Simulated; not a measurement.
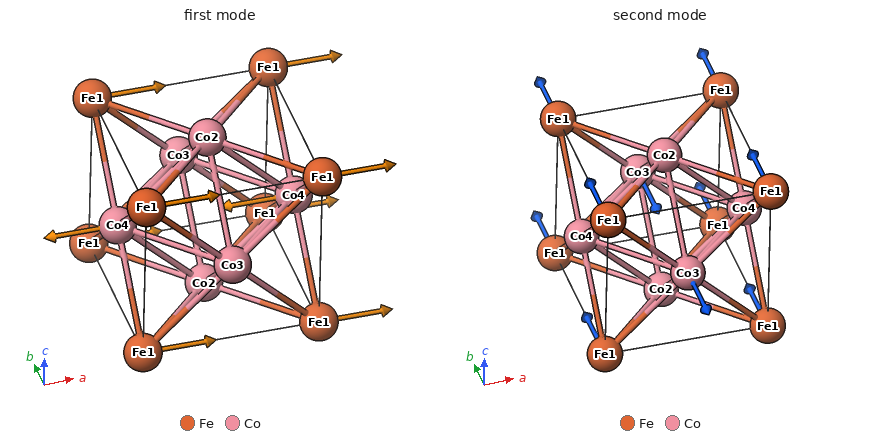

The system is FeCo₃ (Pm-3m, No. 221; 4 atoms in the cell); the picture shows the reference structure; its two panels give the patterns of the first and the second mode as arrows. The energy is mapped over two normal modes frozen in (zone-centre modes of the 4-atom cell of this scan). First axis: amplitude of mode 4 (213 cm⁻¹), largest displacement. Second axis: amplitude of mode 5 (213 cm⁻¹), largest displacement. Nothing is relaxed (the cell and all other modes fixed). The grid has 7 × 7 points; 10 points were computed and 39 follow by symmetry. Points are written as (first, second). Energies are in meV per cell, from the lowest grid point. The electronic state followed may not be the lowest one. Method: DFT LDA, scalar-relativistic, plane waves, PAW. Settings: cutoff 520 eV, k-mesh 12×12×12, gaussian smearing 0.15 eV, spin-polarised.

Its coordinates:

```
CELL_PARAMETERS angstrom
3.43535 0.00000 0.00000
0.00000 3.43535 0.00000
0.00000 0.00000 3.43535
ATOMIC_POSITIONS crystal
Fe 0.00000 0.00000 0.00000
Co 0.50000 0.50000 0.00000
Co 0.50000 0.00000 0.50000
Co 0.00000 0.50000 0.50000
```

Range: amplitude of mode 4 (213 cm⁻¹), largest displacement from −0.080 to 0.080 Å; amplitude of mode 5 (213 cm⁻¹), largest displacement from −0.080 to 0.080 Å.

What will the energy surface look like?

Answer. The lowest grid point is at (0.000 Å, 0.000 Å). It is the only kind of minimum in the scanned range. The highest grid point, (−0.080 Å, −0.080 Å), lies 121 meV above the lowest.

```csv
"second ↓, first →",−0.080,−0.053,−0.027,0.000,0.027,0.053,0.080
0.080,121,87,67,61,67,87,121
0.053,87,54,34,27,34,54,87
0.027,67,34,13,7,13,34,67
0.000,61,27,7,0,7,27,61
−0.027,67,34,13,7,13,34,67
−0.053,87,54,34,27,34,54,87
−0.080,121,87,67,61,67,87,121
```

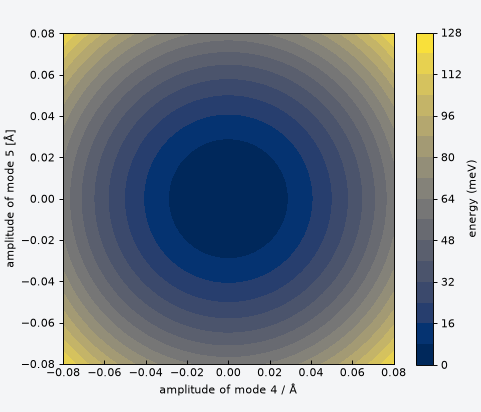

The picture shows filled contours. Between grid points the surface is interpolated.

Time for the 10 points that were run: 27 min on 4 threads of Arm Neoverse N1, on a shared host.

PAW datasets: the set soft_1.
